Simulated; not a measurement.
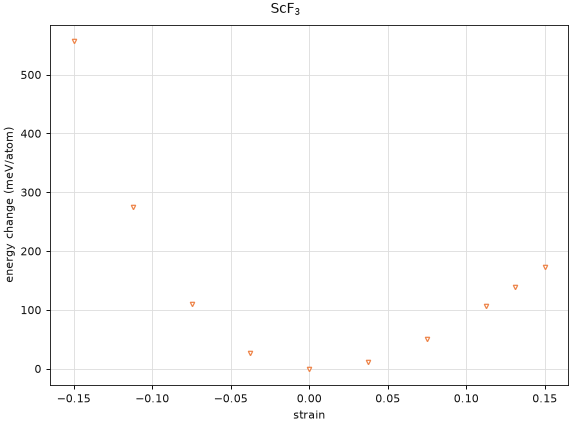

The picture above shows the energy change against strain for ScF₃, space group Pm-3m (No. 221).

The given structure:
```
CELL_PARAMETERS angstrom
4.01245 0.00000 0.00000
0.00000 4.01245 0.00000
0.00000 0.00000 4.01245
ATOMIC_POSITIONS crystal
Sc 0.00000 0.00000 0.00000
F 0.50000 0.00000 0.00000
F 0.00000 0.50000 0.00000
F 0.00000 0.00000 0.50000
```

How it was computed, with an electronic-structure code: homogeneous strain of a crystal along one Voigt pattern with engineering shear, fractional coordinates fixed, by plane-wave density functional theory with PAW datasets, free energies less that of the undisturbed cell, pressure positive in compression; scalar-relativistic. Level: r2SCAN, no spin polarisation.

- wave cutoff: 500 eV
- k mesh: 6×6×6
- occupations: Gaussian
- smearing width: 0.05 eV
- k shift: (0, 0, 0) (mesh steps)
- start: as given
- strain pattern: (0, 0, 1, 0, 0, 0) (xx yy zz yz xz xy with engineering shear)

From this curve and the settings, what does the calculation give for the tensile stress summed over the strain pattern, pressure and gap on the k mesh at the same points?

The tensile stress summed over the strain pattern rises from −94 GPa at strain −0.1500 to 19 GPa at 0.1500, and changes sign near 0.006. The pressure falls from 35.1 GPa at strain −0.1500 to −6.8 GPa at 0.1500, and changes sign near 0.015. The gap on the k mesh stays open and runs from 7.401 eV at strain −0.1500 to 5.530 eV at 0.1500.

```csv
strain,tensile stress summed over the strain pattern (GPa),pressure (GPa),gap on the k mesh (eV)
-0.1500,-94,35.1,7.401
-0.1125,-57,22.0,7.307
-0.0750,-32,12.7,7.219
-0.0375,-14,6.0,7.135
0.0000,-1,1.4,7.057
0.0375,7,-1.9,6.748
0.0750,13,-4.2,6.387
0.1125,16,-5.8,5.984
0.1312,18,-6.3,5.772
0.1500,19,-6.8,5.530
```

Keep in mind: reference crystal is not relaxed.

Time and hardware: 10 of the runs behind this (r2SCAN single point; inputs of 4 atoms) took 4.2 to 15 s of wall time each (median 14 s), on one thread of Arm Neoverse N1 or Arm Neoverse V1. Launch command: `dft run input.yaml --threads 1 --pin off --max-ram 2560MiB --backend cpu --events-out ev --progress --plain --runs-dir out`. The hosts were shared with other jobs. The program was a development build.
